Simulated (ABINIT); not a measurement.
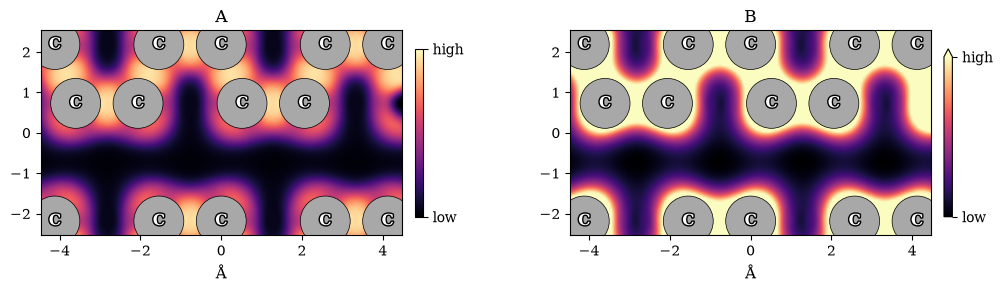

C: 2 fields on the (110) plane of the conventional cell, with unlabelled colour scales. Grey discs cover the atomic cores.

Space group P6₃/mmc.

Theory: ABINIT, Kohn-Sham DFT of a periodic cell, PBEsol, PseudoDojo NC SR PBEsol v0.4.1 standard.

Which field does each panel show? The fields are: electron localisation function and valence pseudo-density.

Answer. Panel A: electron localisation function. Panel B: valence pseudo-density. From the grid: C–C (1.54 Å): ρ is about 1.6 e/Å³ halfway; the ELF peaks at about 0.95 between the atoms: a covalent bond.

The PBEsol band structure behind this (4 atoms in its input) took 52 s (wall time) on one thread of Arm Neoverse V2. Command: `abinit run.abi > log 2>&1`. The host was shared with other jobs, which can slow a run.
